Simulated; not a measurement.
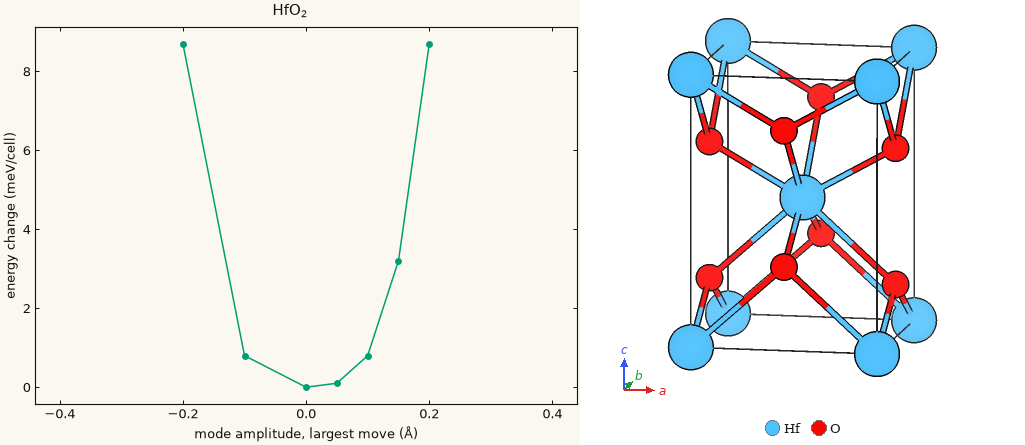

The plot gives the computed energy change against mode amplitude for HfO₂, space group P4_2/nmc (No. 137). The cell is drawn beside the plot.

Structure:
```xyz
6
Lattice="3.6043 0.0000 0.0000 0.0000 3.6043 0.0000 0.0000 0.0000 5.2640" Properties=species:S:1:pos:R:3 pbc="T T T"
Hf    1.8022    1.8022    2.6320
Hf    0.0000    0.0000    0.0000
O     0.0000    1.8022    3.6493
O     1.8022    0.0000    4.2467
O     1.8022    0.0000    1.6147
O     0.0000    1.8022    1.0173
```

Displacement pattern for amplitude 1 (x, y, z for each atom, in the order of the cell):
```
atom     x      y     z
 Hf1  0.00  -0.09  0.00
 Hf2  0.00  -0.09  0.00
  O3  0.00   1.00  0.00
  O4  0.00   1.00  0.00
  O5  0.00   0.01  0.00
  O6  0.00   0.01  0.00
```

How it was computed, with an electronic-structure code: a normal mode of the cell frozen into a crystal at growing amplitude, by plane-wave density functional theory with PAW datasets, free energies less that of the undisturbed cell; scalar-relativistic. Level: PBE, no spin polarisation.

wave cutoff 420 eV; k mesh 6×6×4; occupations Gaussian; smearing width 0.05 eV; k shift (0, 0, 0) (mesh steps); start relaxed.

The points at mode amplitude −0.3, −0.1, 0.2 and 0.4 follow from computed ones by symmetry.

The points at mode amplitude −0.40 Å, −0.30 Å, 0.25 Å, 0.30 Å, 0.35 Å and 0.40 Å are left out of the plot. What values does the calculation give there?

```
mode amplitude, largest move (Å)  energy change (meV/cell)
                           -0.40                     108.9
                           -0.30                      38.2
                            0.25                      19.6
                            0.30                      38.2
                            0.35                      67.1
                            0.40                     108.9
```

Timing: 9 of the runs behind this (PBE single point; inputs of 6 atoms) took 4.3 to 9 s of wall time each (median 6.1 s), on 1 to 2 threads of Arm Neoverse V2. Launch command of the longest: `dft run input.yaml --threads 2 --pin off --max-ram 5120MiB --backend cpu --events-out ev --progress --plain --runs-dir out`. The hosts were shared, and the program was a development build.
